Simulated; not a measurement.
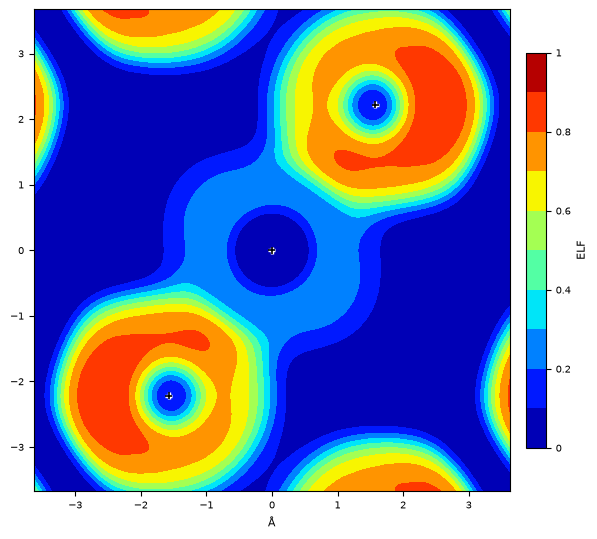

The ELF on a plane through atoms (crosses mark nuclei in the plane).

Theory: DFT r2SCAN, scalar-relativistic, plane waves, PAW.

Candidates:
A. SnSe2, a = 3.84 Å, b = 3.84 Å, c = 6.56 Å, α = 90.00°, β = 90.00°, γ = 120.00°. Space group P-3m1.
B. Ti3O2, a = 5.10 Å, b = 5.10 Å, c = 14.86 Å, α = 90.00°, β = 90.00°, γ = 120.00°. Space group R-3c; a cell that goes back to a database of computed crystals (as listed there, or changed since), not necessarily the ambient phase; computed without spin polarisation.

> Which candidate gave the map?

Candidate A: SnSe2 on the (110) plane of the conventional cell, which holds Sn and Se. Sn–Se (2.72 Å): the ELF is about 0.65 at the midpoint.

Of two timed runs behind this (inputs of 3 to 10 atoms), the shorter took 82 s of wall time and the longer 94 s, on 1 to 2 threads of Intel Xeon at 2.7 GHz. The hosts were shared, so the times are rough. The program was a development build.
